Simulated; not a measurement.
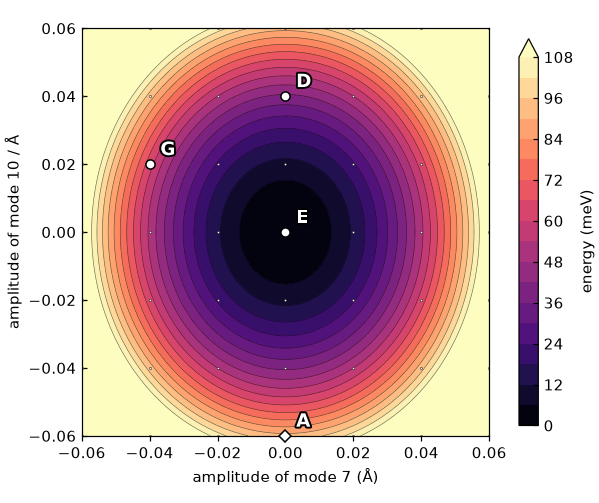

Si (I4/mmm, No. 139; 4 atoms in the cell). The energy is mapped over two normal modes frozen in (zone-centre modes of the 4-atom cell of this scan). First axis: amplitude of mode 7 (398 cm⁻¹), largest displacement. Second axis: amplitude of mode 10 (497 cm⁻¹), largest displacement. Nothing is relaxed (the cell and all other modes fixed). Grid: 7 × 7 points; 16 points were computed and 33 follow by symmetry. Points are written as (first, second). All energies are given in meV per cell relative to the lowest grid point. The band gap closes in part of the range. Computed with DFT LDA, scalar-relativistic, plane waves, PAW. Settings: cutoff 420 eV, k-mesh 10×10×10, gaussian smearing 0.03 eV, no spin polarisation.

Drawn: filled contours, dots at the grid points, one colour for all values above the top of the scale, lettered points. Between grid points the surface is interpolated.

Is G the lowest point of the computed grid?

Answer. No. G lies 63 meV above the lowest grid point, which is at (0.00 Å, 0.00 Å).

Rank the lettered points by energy, lowest first.

Answer. E (0 meV), D (41 meV), G (63 meV), A (92 meV).

PAW datasets: the set soft_1.

Time and hardware: the run behind this (4 atoms in its input) took 22 min of wall time on one thread of Arm Neoverse N1. Command: `dft run input.yaml --threads 1 --pin off --max-ram 2048MiB --backend cpu --events-out ev --progress --plain --runs-dir out`. The host was shared, so the time is rough. The program was a development build.
